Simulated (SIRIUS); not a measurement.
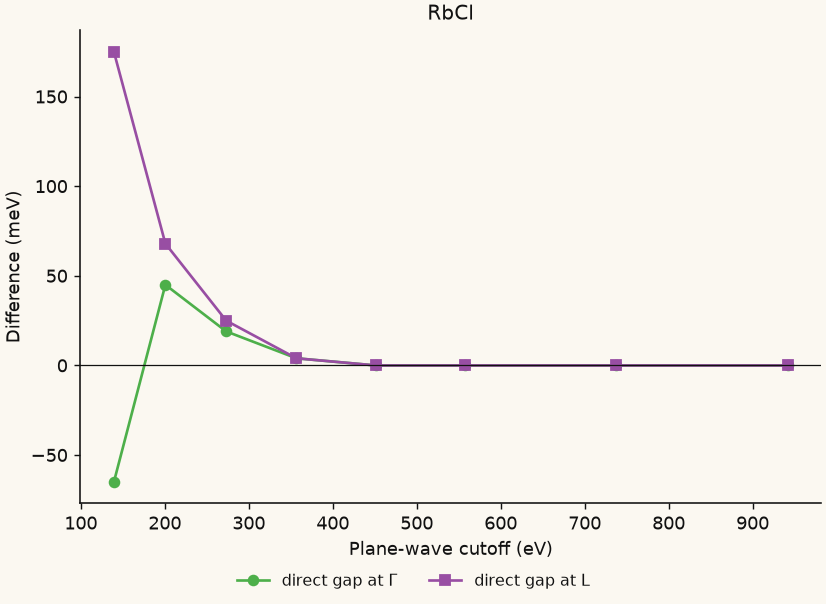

Gaps of RbCl, space group P1, 2 atoms in the cell, atoms moved at random, drawn with an rms of 0.05 Å (a = 4.63 Å, b = 4.63 Å, c = 4.63 Å, α = 60.00°, β = 60.00°, γ = 60.00°) as the plane-wave cutoff is raised, all else fixed. The plot shows differences from the last run. In reduced coordinates of the cell that was run, L is (0.5, 0.5, 0.5). Method: PBE, GBRV 1.5 PBE (ultrasoft), no spin polarisation, no spin-orbit coupling, 4×4×4 k mesh, Gaussian smearing of 0.05 eV (SIRIUS).

Q: Which plane-wave cutoff is enough for 10 meV?

A: The direct gap at Γ starts −65 meV from the last run and stays within 10 meV of it from 356.7 eV on. The direct gap at L starts +175 meV from the last run and stays within 10 meV of it from 356.7 eV on.

| plane-wave cutoff | direct gap at Γ (eV) | direct gap at L (eV) |
| --- | --- | --- |
| 139.3 eV | 4.986 | 8.318 |
| 200.6 eV | 5.096 | 8.211 |
| 273.1 eV | 5.070 | 8.168 |
| 356.7 eV | 5.055 | 8.147 |
| 451.4 eV | 5.051 | 8.143 |
| 557.3 eV | 5.051 | 8.143 |
| 737 eV | 5.051 | 8.143 |
| 941.8 eV | 5.051 | 8.143 |

LDA, GGA and most meta-GGA functionals understate gaps.

Cost: 8 timed runs behind this (PBE single point; inputs of 2 atoms) took 7.4 s to 1.9 min of wall time each (median 30 s), on one thread of Arm Neoverse V1. The hosts were shared, so the times are rough.
